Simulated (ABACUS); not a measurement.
# NiS: geometry relaxation (part 3 of 3)

NiS (P6₃/mmc, 4 atoms in the cell); Kohn-Sham DFT of a periodic cell, revPBE with D2, PseudoDojo NC SR 0.4.1 PBE standard, spin-polarised (ABACUS 3.10.1); cutoff 1333.36 eV, 6×6×4 k-mesh, fermi-dirac of 0.05 eV, collinear spins. The structure derives from an entry of the Crystallography Open Database. It belongs to a series of runs on one base structure; here: dispersion = D2.

Geometry of the input (Å; fractional positions):
```
3.4250  0.0000  0.0000
-1.7125  2.9661  0.0000
0.0000  0.0000  5.3400
Ni 0.0000  0.0000  0.5000
Ni 0.0000  0.0000  0.0000
S  0.6667  0.3333  0.7500
S  0.3333  0.6667  0.2500
```

File opt.log:
```
      Step          Energy          fmax
FIRE:    0    -9737.306163        0.482751
FIRE:    1    -9737.312701        0.448705
FIRE:    2    -9737.323693        0.382202
FIRE:    3    -9737.335558        0.286806
FIRE:    4    -9737.344302        0.169090
FIRE:    5    -9737.346865        0.051702
FIRE:    6    -9737.346882        0.050967
FIRE:    7    -9737.346917        0.049458
FIRE:    8    -9737.346965        0.047190
FIRE:    9    -9737.347027        0.044187
FIRE:   10    -9737.347101        0.040823
FIRE:   11    -9737.347182        0.041666
FIRE:   12    -9737.347270        0.042488
FIRE:   13    -9737.347370        0.043395
FIRE:   14    -9737.347481        0.043856
FIRE:   15    -9737.347603        0.044099
FIRE:   16    -9737.347731        0.043109
FIRE:   17    -9737.347860        0.040787
FIRE:   18    -9737.347987        0.036191
FIRE:   19    -9737.348100        0.028238
```

Standard output:
```
ABACUS v3.10.1

               Atomic-orbital Based Ab-initio Computation at UStc

 dft_functional readin is: revpbe
 dft_functional in pseudopot file is: PBE
 Please make sure this is what you need
 dft_functional readin is: revpbe
 dft_functional in pseudopot file is: PBE
 Please make sure this is what you need

%%%%%%%%%%%%%%%%%%%%%%%%%%%%%%%%%%%%%%%%%%%%%%%%%%%%%%%%%%%%%%%%%%%%%%%%%%%%%%%%%%%%%%%%%%%%%%%%%%%%%%%%%
 Warning: the number of valence electrons in pseudopotential > 10 for Ni: [Ar] 3d8 4s2
 Pseudopotentials with additional electrons can yield (more) accurate outcomes, but may be less efficient.
 If you're confident that your chosen pseudopotential is appropriate, you can safely ignore this warning.
%%%%%%%%%%%%%%%%%%%%%%%%%%%%%%%%%%%%%%%%%%%%%%%%%%%%%%%%%%%%%%%%%%%%%%%%%%%%%%%%%%%%%%%%%%%%%%%%%%%%%%%%%

 UNIFORM GRID DIM        : 45 * 45 * 64
 UNIFORM GRID DIM(BIG)   : 45 * 45 * 64
 ---------------------------------------------------------
 Self-consistent calculations for electrons
 ---------------------------------------------------------
 SPIN    KPOINTS         PROCESSORS  THREADS
 2       42              4           4
 ---------------------------------------------------------
 Use plane wave basis
 ---------------------------------------------------------
 ELEMENT NATOM       XC
 Ni      2
 S       2
 ---------------------------------------------------------
 Initial plane wave basis and FFT box
 ---------------------------------------------------------
 -------------------------------------------
 SELF-CONSISTENT :
 -------------------------------------------
 START CHARGE      : atomic
 ITER      TMAG       AMAG        ETOT/eV          EDIFF/eV         DRHO
 DA1      5.57e-01   5.70e-01  -9.73463597e+03   0.00000000e+00   5.5890e-01
 DA2      1.18e-02   1.28e-01  -9.73629911e+03  -1.66314453e+00   5.9256e-01
 DA3      4.14e-02   5.59e-02  -9.73732024e+03  -1.02112643e+00   1.2598e-02
 DA4      2.46e-02   2.94e-02  -9.73734512e+03  -2.48808256e-02   2.5635e-03
 DA5     -9.93e-03   1.01e-02  -9.73734760e+03  -2.48084349e-03   1.4117e-04
 DA6     -4.46e-04   2.95e-03  -9.73734798e+03  -3.82599277e-04   4.2718e-05
 DA7     -2.74e-04   1.71e-03  -9.73734808e+03  -9.85731321e-05   5.2383e-06
 DA8     -2.39e-04   4.34e-04  -9.73734810e+03  -1.60605291e-05   9.0891e-07
 DA9      3.82e-04   4.63e-04  -9.73734810e+03  -4.13867004e-06   1.4210e-07
 DA10     9.41e-06   4.76e-05  -9.73734810e+03  -5.87987006e-07   3.0469e-08
 DA11    -1.82e-05   4.55e-05  -9.73734810e+03  -1.06665008e-07   5.8725e-09
----------------------------------------------------------------
 TOTAL-STRESS (KBAR)
----------------------------------------------------------------
        -0.6599594047        -0.0000000000        -0.0000000000
         0.0000000000        -0.6599594047         0.0000000000
        -0.0000000000         0.0000000000        -3.4797812707
----------------------------------------------------------------
 TOTAL-PRESSURE: -1.599900 KBAR
```

Trajectory as extended XYZ (Å, eV, eV/Å), 18 of the 20 frames kept, from step=0 to step=19:
```
4
Lattice="3.4250 0.0000 0.0000 -1.7125 2.9661 0.0000 0.0000 0.0000 5.3400" Properties=species:S:1:pos:R:3:forces:R:3 step=0 energy=-9737.30616 pressure_GPa=-5.65
Ni    0.0000    0.0000    2.6700    0.0000   0.0000   0.0000
Ni    0.0000    0.0000    0.0000    0.0000   0.0000   0.0000
S     1.7125    0.9887    4.0050    0.0000   0.0000   0.0000
S     0.0000    1.9774    1.3350    0.0000   0.0000   0.0000
4
Lattice="3.4209 0.0000 0.0000 -1.7105 2.9626 0.0000 0.0000 0.0000 5.3336" Properties=species:S:1:pos:R:3:forces:R:3 step=1 energy=-9737.31270 pressure_GPa=-5.22
Ni    0.0000    0.0000    2.6668    0.0000   0.0000   0.0000
Ni    0.0000    0.0000    0.0000    0.0000   0.0000   0.0000
S     1.7105    0.9875    4.0002    0.0000   0.0000   0.0000
S     0.0000    1.9751    1.3334    0.0000   0.0000   0.0000
4
Lattice="3.4131 -0.0000 0.0000 -1.7066 2.9559 0.0000 0.0000 0.0000 5.3211" Properties=species:S:1:pos:R:3:forces:R:3 step=2 energy=-9737.32369 pressure_GPa=-4.36
Ni    0.0000    0.0000    2.6606    0.0000   0.0000   0.0000
Ni    0.0000    0.0000    0.0000    0.0000   0.0000   0.0000
S     1.7066    0.9853    3.9909    0.0000   0.0000   0.0000
S     0.0000    1.9706    1.3303    0.0000   0.0000   0.0000
4
Lattice="3.4023 -0.0000 0.0000 -1.7012 2.9465 0.0000 0.0000 0.0000 5.3037" Properties=species:S:1:pos:R:3:forces:R:3 step=3 energy=-9737.33556 pressure_GPa=-3.10
Ni    0.0000    0.0000    2.6518    0.0000   0.0000   0.0000
Ni    0.0000    0.0000    0.0000    0.0000   0.0000   0.0000
S     1.7012    0.9822    3.9777    0.0000   0.0000   0.0000
S     0.0000    1.9643    1.3259    0.0000   0.0000   0.0000
4
Lattice="3.3896 -0.0000 0.0000 -1.6948 2.9355 0.0000 0.0000 0.0000 5.2823" Properties=species:S:1:pos:R:3:forces:R:3 step=4 energy=-9737.34430 pressure_GPa=-1.52
Ni    0.0000    0.0000    2.6411    0.0000   0.0000   0.0000
Ni    0.0000    0.0000    0.0000    0.0000   0.0000   0.0000
S     1.6948    0.9785    3.9617    0.0000   0.0000   0.0000
S     0.0000    1.9570    1.3206    0.0000   0.0000   0.0000
4
Lattice="3.3763 -0.0000 0.0000 -1.6882 2.9240 0.0000 0.0000 0.0000 5.2581" Properties=species:S:1:pos:R:3:forces:R:3 step=6 energy=-9737.34688 pressure_GPa=0.26
Ni    0.0000    0.0000    2.6291    0.0000   0.0000   0.0000
Ni    0.0000    0.0000    0.0000    0.0000   0.0000   0.0000
S     1.6882    0.9747    3.9436    0.0000   0.0000   0.0000
S     0.0000    1.9493    1.3145    0.0000   0.0000   0.0000
4
Lattice="3.3766 -0.0000 0.0000 -1.6883 2.9242 0.0000 0.0000 0.0000 5.2579" Properties=species:S:1:pos:R:3:forces:R:3 step=7 energy=-9737.34692 pressure_GPa=0.25
Ni    0.0000    0.0000    2.6289    0.0000   0.0000   0.0000
Ni    0.0000    0.0000    0.0000    0.0000   0.0000   0.0000
S     1.6883    0.9747    3.9434    0.0000   0.0000   0.0000
S     0.0000    1.9495    1.3145    0.0000   0.0000   0.0000
4
Lattice="3.3769 -0.0000 0.0000 -1.6884 2.9245 0.0000 0.0000 0.0000 5.2575" Properties=species:S:1:pos:R:3:forces:R:3 step=8 energy=-9737.34697 pressure_GPa=0.23
Ni    0.0000    0.0000    2.6287    0.0000   0.0000   0.0000
Ni    0.0000    0.0000    0.0000    0.0000   0.0000   0.0000
S     1.6884    0.9748    3.9431    0.0000   0.0000   0.0000
S     0.0000    1.9496    1.3144    0.0000   0.0000   0.0000
4
Lattice="3.3773 -0.0000 0.0000 -1.6886 2.9248 0.0000 0.0000 0.0000 5.2570" Properties=species:S:1:pos:R:3:forces:R:3 step=9 energy=-9737.34703 pressure_GPa=0.20
Ni    0.0000    0.0000    2.6285    0.0000   0.0000   0.0000
Ni    0.0000    0.0000    0.0000    0.0000   0.0000   0.0000
S     1.6886    0.9749    3.9427    0.0000   0.0000   0.0000
S     0.0000    1.9499    1.3142    0.0000   0.0000   0.0000
4
Lattice="3.3778 -0.0000 0.0000 -1.6889 2.9253 0.0000 0.0000 0.0000 5.2564" Properties=species:S:1:pos:R:3:forces:R:3 step=10 energy=-9737.34710 pressure_GPa=0.17
Ni    0.0000    0.0000    2.6282    0.0000   0.0000   0.0000
Ni    0.0000    0.0000    0.0000    0.0000   0.0000   0.0000
S     1.6889    0.9751    3.9423    0.0000   0.0000   0.0000
S     0.0000    1.9502    1.3141    0.0000   0.0000   0.0000
4
Lattice="3.3784 -0.0000 0.0000 -1.6892 2.9258 0.0000 0.0000 0.0000 5.2556" Properties=species:S:1:pos:R:3:forces:R:3 step=11 energy=-9737.34718 pressure_GPa=0.13
Ni    0.0000    0.0000    2.6278    0.0000   0.0000   0.0000
Ni    0.0000    0.0000    0.0000    0.0000   0.0000   0.0000
S     1.6892    0.9753    3.9417    0.0000   0.0000   0.0000
S     0.0000    1.9505    1.3139    0.0000   0.0000   0.0000
4
Lattice="3.3791 -0.0000 0.0000 -1.6895 2.9264 0.0000 0.0000 0.0000 5.2546" Properties=species:S:1:pos:R:3:forces:R:3 step=12 energy=-9737.34727 pressure_GPa=0.09
Ni    0.0000    0.0000    2.6273    0.0000   0.0000   0.0000
Ni    0.0000    0.0000    0.0000    0.0000   0.0000   0.0000
S     1.6895    0.9755    3.9410    0.0000   0.0000   0.0000
S     0.0000    1.9509    1.3137    0.0000   0.0000   0.0000
4
Lattice="3.3799 -0.0000 0.0000 -1.6899 2.9271 0.0000 0.0000 0.0000 5.2534" Properties=species:S:1:pos:R:3:forces:R:3 step=13 energy=-9737.34737 pressure_GPa=0.05
Ni    0.0000    0.0000    2.6267    0.0000   0.0000   0.0000
Ni    0.0000    0.0000    0.0000    0.0000   0.0000   0.0000
S     1.6899    0.9757    3.9400    0.0000   0.0000   0.0000
S     0.0000    1.9514    1.3133    0.0000   0.0000   0.0000
4
Lattice="3.3819 -0.0000 0.0000 -1.6910 2.9288 0.0000 0.0000 0.0000 5.2497" Properties=species:S:1:pos:R:3:forces:R:3 step=15 energy=-9737.34760 pressure_GPa=-0.05
Ni    0.0000    0.0000    2.6249    0.0000   0.0000   0.0000
Ni    0.0000    0.0000    0.0000    0.0000   0.0000   0.0000
S     1.6910    0.9763    3.9373    0.0000   0.0000   0.0000
S     0.0000    1.9526    1.3124    0.0000   0.0000   0.0000
4
Lattice="3.3832 -0.0000 0.0000 -1.6916 2.9299 0.0000 0.0000 0.0000 5.2470" Properties=species:S:1:pos:R:3:forces:R:3 step=16 energy=-9737.34773 pressure_GPa=-0.10
Ni    0.0000    0.0000    2.6235    0.0000   0.0000   0.0000
Ni    0.0000    0.0000    0.0000    0.0000   0.0000   0.0000
S     1.6916    0.9766    3.9353    0.0000   0.0000   0.0000
S     0.0000    1.9533    1.3118    0.0000   0.0000   0.0000
4
Lattice="3.3845 -0.0000 0.0000 -1.6923 2.9311 0.0000 0.0000 0.0000 5.2436" Properties=species:S:1:pos:R:3:forces:R:3 step=17 energy=-9737.34786 pressure_GPa=-0.15
Ni    0.0000    0.0000    2.6218    0.0000   0.0000   0.0000
Ni    0.0000    0.0000    0.0000    0.0000   0.0000   0.0000
S     1.6923    0.9770    3.9327    0.0000   0.0000   0.0000
S     0.0000    1.9541    1.3109    0.0000   0.0000   0.0000
4
Lattice="3.3859 -0.0000 0.0000 -1.6929 2.9323 0.0000 0.0000 0.0000 5.2393" Properties=species:S:1:pos:R:3:forces:R:3 step=18 energy=-9737.34799 pressure_GPa=-0.17
Ni    0.0000    0.0000    2.6197    0.0000   0.0000   0.0000
Ni    0.0000    0.0000    0.0000    0.0000   0.0000   0.0000
S     1.6929    0.9774    3.9295    0.0000   0.0000   0.0000
S     0.0000    1.9548    1.3098    0.0000   0.0000   0.0000
4
Lattice="3.3872 -0.0000 0.0000 -1.6936 2.9334 0.0000 0.0000 0.0000 5.2341" Properties=species:S:1:pos:R:3:forces:R:3 step=19 energy=-9737.34810 pressure_GPa=-0.16
Ni    0.0000    0.0000    2.6170    0.0000   0.0000   0.0000
Ni    0.0000    0.0000    0.0000    0.0000   0.0000   0.0000
S     1.6936    0.9778    3.9256    0.0000   0.0000   0.0000
S     0.0000    1.9556    1.3085    0.0000   0.0000   0.0000
```

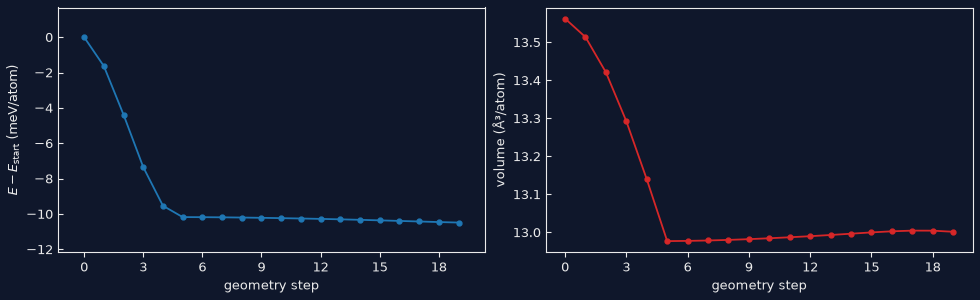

Figure 1. Progress of the relaxation, step by step (steps are counted from 0).

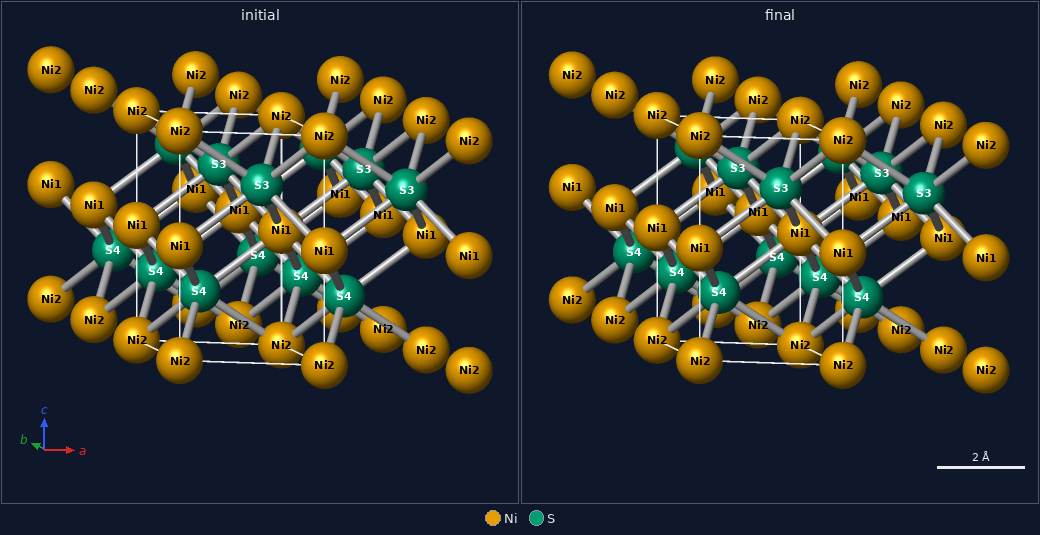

Figure 2. Before (left) and after (right) the relaxation, at one scale (ball-and-stick view of the cell of the calculation, repeated 2 × 3 × 1, seen slightly off an axis). The atoms keep their places relative to the cell (all moves are under 0.005 Å). Cell: a = b 3.425 → 3.387 Å (−1.1 %), c 5.340 → 5.234 Å (−2.0 %). Volume −4.1 %. Distances before and after: Ni1–S3 2.386 → 2.353 Å. The space group stays P6_3/mmc (No. 194). After 19 geometry steps the energy has fallen by 10.5 meV per atom. All forces vanish by symmetry, so only the cell relaxes. Pressure: −5.65 GPa at the start and −0.16 GPa at the end. (Atoms are counted from 1 in the order of the input.)
